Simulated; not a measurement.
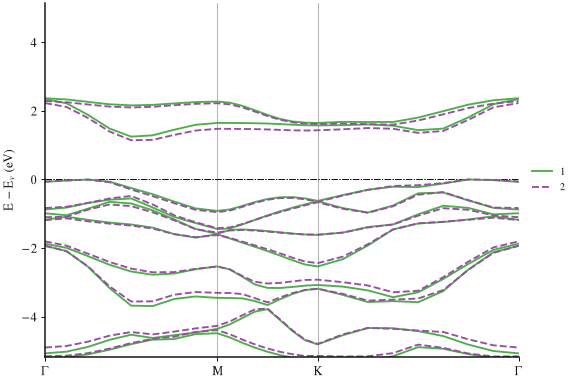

Band structures of NiO$_{2}$ (slab), 3 atoms in the cell, in two conditions, on a common k axis. Each is counted from its own valence-band top. Method: DFT PBE+D3(BJ), scalar-relativistic, plane waves, PAW, no spin polarisation.

**Which set of bands belongs to which condition: +5 % strain along x or +2 % strain along x?**

1: +2 % strain along x; 2: +5 % strain along x. With +2 % strain along x the gap along the path is 1.25 eV, indirect; with +5 % strain along x the gap along the path is 1.14 eV, indirect.

Run times: of two timed runs behind this (PBE+D3(BJ) relaxation; inputs of 3 atoms), the shorter took 20 s of wall time and the longer 23 s, on 2 threads of Arm Neoverse V2. The hosts were shared, and the program was a development build.
